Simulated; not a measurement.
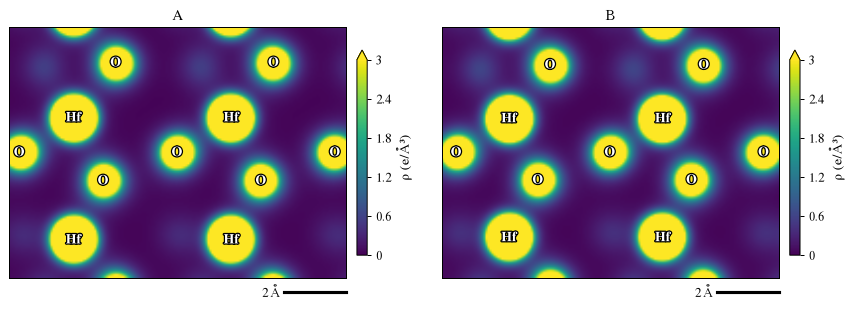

HfO₂. The valence charge density (pseudo) of two cells that differ in size, on the (101) plane of each (indices in the axes of the calculation cell), at one length scale and on one colour scale; one has 10.7 and the other 11.6 Å³ an atom.

All numbers below come from Kohn-Sham DFT of a periodic cell, BLYP with D3(BJ), built-in PAW.

The density is the valence pseudo-density of a PAW calculation; it isn't the true density close to the nuclei.

The larger cell:

```cif
data_structure
_symmetry_space_group_name_H-M 'P 1'
_symmetry_Int_Tables_number 1
_cell_length_a 5.3218
_cell_length_b 5.1029
_cell_length_c 5.1314
_cell_angle_alpha 90.000
_cell_angle_beta 90.000
_cell_angle_gamma 90.000
_cell_volume 139.35
loop_
_atom_site_label
_atom_site_type_symbol
_atom_site_fract_x
_atom_site_fract_y
_atom_site_fract_z
_atom_site_occupancy
Hf1 Hf 0.96699 0.73252 0.74144 1
Hf2 Hf 0.53301 0.73252 0.24144 1
Hf3 Hf 0.46699 0.26748 0.74144 1
Hf4 Hf 0.03301 0.26748 0.24144 1
O1 O 0.63213 0.92865 0.87927 1
O2 O 0.86787 0.92865 0.37927 1
O3 O 0.23395 0.53988 0.49229 1
O4 O 0.26605 0.53988 0.99229 1
O5 O 0.76605 0.46012 0.99229 1
O6 O 0.73395 0.46012 0.49229 1
O7 O 0.13213 0.07135 0.87927 1
O8 O 0.36787 0.07135 0.37927 1
```

The smaller cell: a = 5.184 Å, b = 4.971 Å, c = 4.999 Å, α = 90.00°, β = 90.00°, γ = 90.00°.

### Which panel shows the smaller cell, and what does the compression change?

Panel B is the smaller cell, by 8 % in volume. From the larger cell to the smaller, the shortest Hf–O contact goes from 2.06 to 2.01 Å, and the density at its midpoint from 0.81 to 0.94 e/Å³; the pressure goes from −6 to 14 GPa; the Kohn–Sham gap goes from 4.3 eV to 4.6 eV.

Cost: of two timed runs behind this (BLYP+D3(BJ) single point; inputs of 12 atoms), the shorter took 38 s of wall time and the longer 48 s, on 2 threads of Arm Neoverse V1. Launch command: `dft run input.yaml --threads 2 --pin off --max-ram 5120MiB --backend cpu --events-out ev --progress --plain --runs-dir out`. The hosts were shared with other jobs. The program was a development build.
